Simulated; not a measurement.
# NiSi: 8 runs along one coordinate

System: NiSi (8 atoms in the cell).
Method: DFT PBE, scalar-relativistic, plane waves, PAW, no spin polarisation.

The 8 runs differ only in the geometry, by a strain of the cell at fixed fractional positions. Against run 4, the strain is εyy = η. The structure derives from an entry of the Crystallography Open Database.

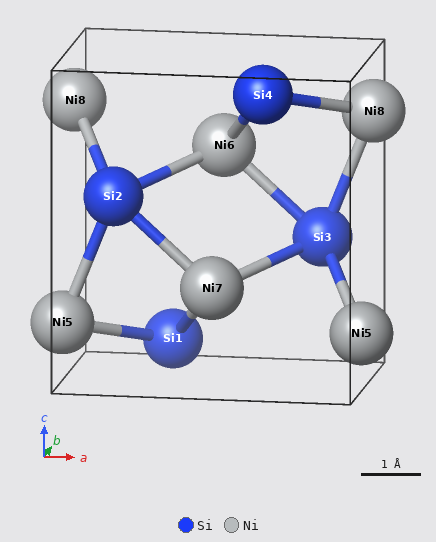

Figure 1. The structure of run 4 (ball-and-stick view of the cell of the calculation, seen at an oblique angle; atoms are numbered from 1 in the order of the input). An atom can appear more than once, as a periodic image.

### Input of run 4
```yaml
crystal:
  lattice:
    - [5.1540864066, 0.0, 0.0]
    - [0.0, 3.3923674503, 0.0]
    - [0.0, 0.0, 5.619713966]
  atoms:
    - { symbol: Si, position: [0.3212470392, 0.75, 0.084078131] }
    - { symbol: Si, position: [0.1787529608, 0.25, 0.584078131] }
    - { symbol: Si, position: [0.8212470392, 0.75, 0.415921869] }
    - { symbol: Si, position: [0.6787529608, 0.25, 0.915921869] }
    - { symbol: Ni, position: [0.0082175761, 0.25, 0.1884869335] }
    - { symbol: Ni, position: [0.4917824239, 0.75, 0.6884869335] }
    - { symbol: Ni, position: [0.5082175761, 0.25, 0.3115130665] }
    - { symbol: Ni, position: [0.9917824239, 0.75, 0.8115130665] }
basis:
  ecutwfc: 420
kpoints:
  mp_grid: { grid: [8, 12, 8] }
hamiltonian:
  xc: pbe
scf:
  occupations: { method: gaussian, width: 0.15 }
output:
  forces: true
  stress: true
  eigenvalues: true
```

Command:
```bash
dft run input.yaml --threads 2 --pin off --max-ram 5120MiB --backend cpu --events-out ev --progress --plain --runs-dir out
```

Lattice vectors (Å) and fractional positions of run 4:
```
   5.154086    0.000000    0.000000
   0.000000    3.392367    0.000000
   0.000000    0.000000    5.619714
Si  0.321247  0.750000  0.084078
Si  0.178753  0.250000  0.584078
Si  0.821247  0.750000  0.415922
Si  0.678753  0.250000  0.915922
Ni  0.008218  0.250000  0.188487
Ni  0.491782  0.750000  0.688487
Ni  0.508218  0.250000  0.311513
Ni  0.991782  0.750000  0.811513
```

Run 7 differs from it as follows:
```diff
-    - [0.0, 3.3923674503, 0.0]
+    - [0.0, 3.4345610753, 0.0]
```

### Results, with one run withheld

```csv
run,strain parameter η (%),"free energy per atom, from the lowest run given (meV)",pressure (GPa)
1,−1.9900,2.04,2.75
2,−1.4925,0.78,1.81
3,−0.9950,0.02,0.90
4,0.0000,0.00,−0.84
5,0.4975,0.72,−1.67
6,0.9950,1.93,−2.48
7,1.2438,?,?
8,1.4925,3.60,−3.26
```

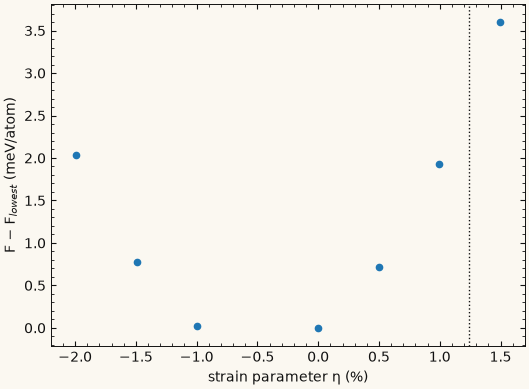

Figure 2. Free energy per atom of the runs given; the dotted line marks run 7.

Fit the runs given and predict run 7.

A cubic polynomial in the coordinate, fitted to the 7 runs given, misses them by under 0.01 meV per atom. With x = η + 0.2132, it reads F = −0.16106 + 0.54571 x + 0.98869 x² − 0.008988 x³ (meV per atom). At run 7 it gives 2.71 meV per atom, and the run itself gives 2.71. The fit has its minimum at η = −0.4881 %.

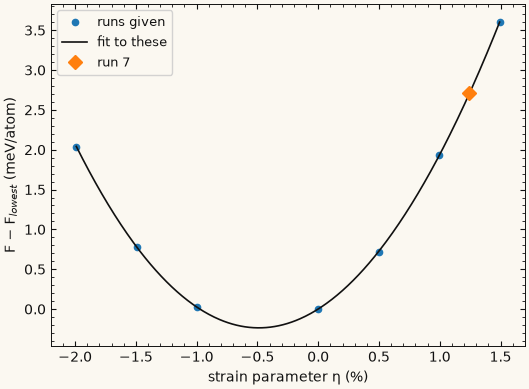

Figure 3. The fit and the withheld run.

### Output, shortened to warnings, some set-up lines, iterations and results (run 7)
```
Basis set: ecut = 420 eV, 1953 PW (Γ), exchange–correlation on 72×48×80 points (8 copies of the dense FFT grid, shifted against one another)
Symmetry: 8 space group operations
k-points: 175 of 768
Initial density: superposition of atomic densities (neutral atoms: chi_scale 0, normalization atom), corrected by the library's trained network
[...]
SCF iter   1: F=—  HF=-25906.141408 eV  |F-HF|=—  |Δ(HF+E_count)|=         —  Δρ=3.43e-3  dr2=2.80e-3  ethr=1.77e-3  ⟨swp⟩=7.1  Hψ=35763  notcnv=0
SCF iter   2: F=—  HF=-25906.141656 eV  |F-HF|=—  |Δ(HF+E_count)|=   2.48e-4  Δρ=1.98e-3  dr2=1.45e-3  ethr=3.18e-6  ⟨swp⟩=2.0  Hψ=18214  notcnv=0
SCF iter   3: F=—  HF=-25906.141809 eV  |F-HF|=—  |Δ(HF+E_count)|=   1.53e-4  Δρ=8.82e-4  dr2=4.35e-4  ethr=1.65e-6  ⟨swp⟩=2.0  Hψ=12616  notcnv=0
SCF iter   4: F=—  HF=-25906.141749 eV  |F-HF|=—  |Δ(HF+E_count)|=   6.02e-5  Δρ=2.67e-4  dr2=4.69e-5  ethr=4.94e-7  ⟨swp⟩=2.1  Hψ=11279  notcnv=0
SCF iter   5: F=—  HF=-25906.141733 eV  |F-HF|=—  |Δ(HF+E_count)|=   1.53e-5  Δρ=5.60e-5  dr2=3.27e-6  ethr=5.33e-8  ⟨swp⟩=2.5  Hψ=13471  notcnv=0
SCF iter   6: F=-25906.141733 eV  HF=-25906.141733 eV  |F-HF|=4.32e-9  |Δ(HF+E_count)|=   5.66e-7  Δρ=1.06e-5  dr2=9.33e-8  ethr=1.14e-10  ⟨swp⟩=8.5  Hψ=45613  notcnv=0
SCF 1 converged in 6 iterations: F = -25906.141733 eV  dr2 = 9.33e-8
SCF converged after 6 iterations
Free energy (F): -25906.141733 eV
Harris-Foulkes:  -25906.141733 eV  (|F-HF|=4.32e-9)
Internal energy: -25906.120811 eV  (E = F + TS)
E sigma→0 (E₀):  -25906.131272 eV
Entropy (-TS):   -0.020922 eV (-2.615 meV/atom)
Fermi energy:    14.215116 eV
--- Per-component energies (eV) ---
  E_band       = -1339.061940
  E_kinetic    = 1305.934428
  E_local      = -18003.134949  (includes V_loc(G=0)·N_el)
  E_nonlocal   = 2636.472894
  E_hartree    = 7733.464710
  E_xc         = -567.422029
  E_vxc        = -634.620440  (∫ρ·V_xc dr)
  E_paw        = -8568.842101  (= ΣΔE_a)
  E_vpaw       = -2110.665594  (= ΣTr[D̂ρ^β])
  E_aug_tail   = 0.002088  (compensation charges beyond the density's cutoff)
  E_ewald      = -10442.595851
  E_smearing   = -0.020922  (= −TS)
  E_closure    = -0.000000  (closes the sum)
  Σ components = -25906.141733   (vs F -25906.141733, Δ=0.00e0)
--- Forces (eV/Å), atoms counted from 1 ---
  atom   1  Si     0.00210223     0.00000000     0.11223501
  atom   2  Si    -0.00210223    -0.00000000     0.11223501
  atom   3  Si     0.00210223     0.00000000    -0.11223501
  atom   4  Si    -0.00210223    -0.00000000    -0.11223501
  atom   5  Ni     0.00284662     0.00000000     0.06172269
  atom   6  Ni    -0.00284662     0.00000000     0.06172269
  atom   7  Ni     0.00284662    -0.00000000    -0.06172269
  atom   8  Ni    -0.00284662    -0.00000000    -0.06172269
  max |Σ_I F_I| component: 1.39e-17 eV/Å
--- Stress (GPa, compression-positive) ---
       -2.178494      -0.000000      -0.000000
       -0.000000      -4.385216      -0.000000
       -0.000000      -0.000000      -2.045530
  P = ⅓ Tr σ = -2.8697 GPa (-28.697 kbar)
```

Notes: The run has no spin polarisation, so a magnetic state may lie lower.

Cost: 8 timed runs behind this (PBE single point; inputs of 8 atoms) took 20 to 28 s of wall time each (median 20 s), on 2 threads of Arm Neoverse V2. The hosts were shared, so the times are rough. The program was a development build.
